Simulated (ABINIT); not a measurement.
**Single-point calculation of InP (part 3 of 3)**

The same run, continued: InP (P6₃mc, 4 atoms in the cell); Kohn-Sham DFT of a periodic cell, RPBE, JTH PAW PBE v2.0, no spin polarisation (ABINIT 10.8.3); cutoff 707.5 eV, 7×7×4 k-mesh, fermi-dirac of 0.05 eV. The structure derives from a Materials Project entry.

Geometry of the input (Å; fractional positions):
```
4.1681  0.0000  0.0000
-2.0841  3.6097  0.0000
0.0000  0.0000  6.8400
In 0.3333  0.6667  0.0002
In 0.6667  0.3333  0.5002
P  0.3333  0.6667  0.3748
P  0.6667  0.3333  0.8748
```

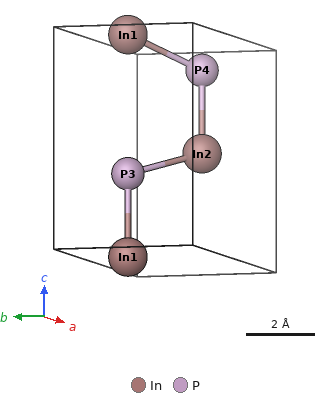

Figure 1. The structure as given in the input (ball-and-stick view of the cell of the calculation, seen at an oblique angle; atoms are numbered from 1 in the order of the input). An atom can appear more than once, as a periodic image.

### The program's output, continued
```
 Cartesian components of stress tensor (hartree/bohr^3)
  sigma(1 1)= -1.08538509E-04  sigma(3 2)=  0.00000000E+00
  sigma(2 2)= -1.08538510E-04  sigma(3 1)=  0.00000000E+00
  sigma(3 3)= -1.07606287E-04  sigma(2 1)= -2.77542902E-14

-Cartesian components of stress tensor (GPa)         [Pressure=  3.1842E+00 GPa]
- sigma(1 1)= -3.19331320E+00  sigma(3 2)=  0.00000000E+00
- sigma(2 2)= -3.19331320E+00  sigma(3 1)=  0.00000000E+00
- sigma(3 3)= -3.16588626E+00  sigma(2 1)= -8.16559409E-10

== END DATASET(S) ==============================================================
================================================================================

 -outvars: echo values of variables after computation  --------
            acell      7.8765875919E+00  7.8765875918E+00  1.2925707927E+01 Bohr
           etotal     -1.2932393541E+02
            fcart     -1.7092714273E-29  6.4145140715E-28  3.7163334748E-05
                      -1.7092714273E-29 -6.2171444077E-28  3.7163334748E-05
                      -8.5463571367E-29  3.6513387791E-28 -3.7163334748E-05
                       1.1964899991E-28 -3.8487084429E-28 -3.7163334748E-05
            rprim      1.0000000000E+00  0.0000000000E+00  0.0000000000E+00
                      -5.0000000000E-01  8.6602540380E-01  0.0000000000E+00
                       0.0000000000E+00  0.0000000000E+00  1.0000000000E+00
           strten     -1.0853850948E-04 -1.0853850952E-04 -1.0760628667E-04
                       0.0000000000E+00  0.0000000000E+00 -2.7754290179E-14
           xangst      1.7638858600E-11  2.4064598061E+00  1.3423480503E-03
                       2.0840553253E+00  1.2032299030E+00  3.4213373807E+00
                       1.7638858600E-11  2.4064598061E+00  2.5636607665E+00
                       2.0840553253E+00  1.2032299030E+00  5.9836557991E+00
             xred      3.3333333333E-01  6.6666666667E-01  1.9625000000E-04
                       6.6666666667E-01  3.3333333333E-01  5.0019625000E-01
                       3.3333333333E-01  6.6666666667E-01  3.7480475000E-01
                       6.6666666667E-01  3.3333333333E-01  8.7480475000E-01
 Calculation completed.
```

### Summary

- outcome: converged
- space group (tolerance 0.01 Å): P6₃mc (186)
- electrons treated: 36
- free energy: −3519.0836 eV
- Fermi energy: 5.009 eV
- gap on the k-point mesh: 0.77 eV
- pressure: 3.18 GPa
- largest force (length of the vector): 0.002 eV/Å

Hardware: one thread of Arm Neoverse V1. The host was shared with other jobs.
